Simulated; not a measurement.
Structure data:

```
CELL_PARAMETERS angstrom
3.48331 0.00000 0.00000
0.00000 6.26426 0.00000
0.00000 0.00000 34.38516
ATOMIC_POSITIONS crystal
Te 0.50000 0.20235 0.43904
Te 0.00000 0.70880 0.45789
W 0.00000 0.10407 0.49680
W 0.50000 0.45963 0.50319
Te 0.50000 0.85512 0.54200
Te 0.00000 0.35817 0.56096
```

Summarise the structure in words.

The solid is Te2W. Atoms per cell: 6 (4 Te, 2 W). Te sits among three W in a trigonal pyramidal arrangement at 2.71 to 2.81 Å. W is linked to six Te and two W (2.71 to 2.81 Å to Te, 2.84 Å to W). Some metal-metal contacts may not be counted. The contacts within bonding distance build Te2W layers parallel to (001).

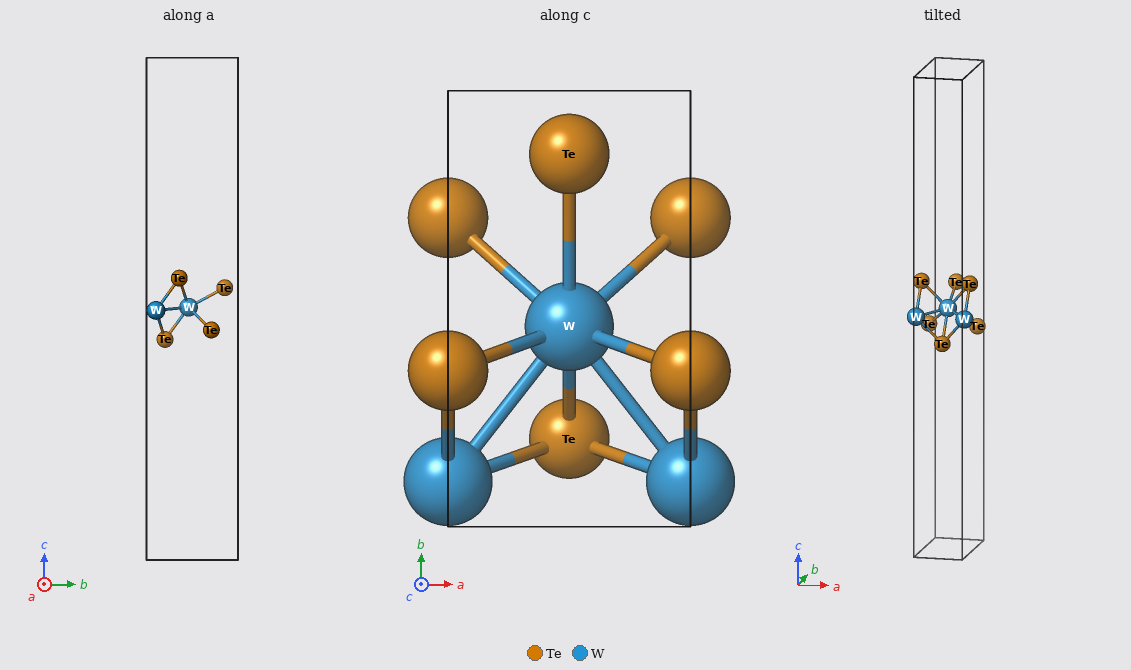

The crystal in a ball-and-stick representation, seen along the a axis, along the c axis and slightly off an axis. The frame is the simulation cell; atoms at its boundary are shown with their periodic copies. Colours: tellurium orange, tungsten blue.

It goes back to a structure based on an entry of the Crystallography Open Database, from which a slab or single sheet was cut. Earlier steps of the study, as a rule a relaxation of our own, may have changed the cell and positions, so they can lie some per cent off the listed ones. A calculation with the program used it as input.

Time and hardware: a run of the PBE+D3(BJ) single point behind this (6 atoms in its input) took 8.9 s on 4 threads of Intel Xeon Platinum 8488C (Sapphire Rapids), with a peak memory of 1.4 GiB. Launch command: `dft run input.yaml --threads 4 --pin off --max-ram 10240MiB --backend cpu --events-out ev --progress --plain --runs-dir out`. The host was shared with other jobs. The program was a development build.
